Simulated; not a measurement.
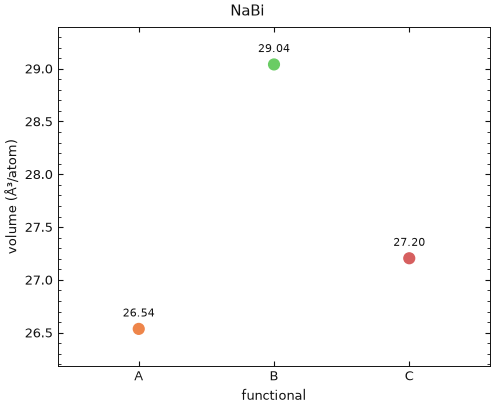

The plot gives the computed volume by functional for NaBi, space group P4/mmm (No. 123). The labels are replaced by letters. In alphabetical order the cases are: LDA; PBE; PBE+D3(BJ).

Starting cell:
```yaml
crystal:
  lattice:
    - [3.40520, 0.00000, 0.00000]
    - [0.00000, 3.40520, 0.00000]
    - [0.00000, 0.00000, 4.86714]
  atoms:
    - { symbol: Na, position: [0.50000, 0.50000, 0.50000] }
    - { symbol: Bi, position: [0.00000, 0.00000, 0.00000] }
```

How it was computed, with an electronic-structure code: volume and cell lengths of one structure relaxed by several density functionals; plane waves with PAW datasets, Γ-centred k mesh. All runs: no spin polarisation.

- occupations: Gaussian
- smearing width: 0.1 eV

The space group named is that of the starting cell.

### Which letter stands for which functional?

A: LDA (26.5 Å³/atom); B: PBE (29.0 Å³/atom); C: PBE+D3(BJ) (27.2 Å³/atom).

Wall-clock times with 2 atoms in the input, where recorded: LDA cell relaxation, 47 s; PBE+D3(BJ) cell relaxation, 48 s; PBE cell relaxation, 48 s. They ran on one thread (processor not recorded). Each time covers all that its run computed. The program was a development build.
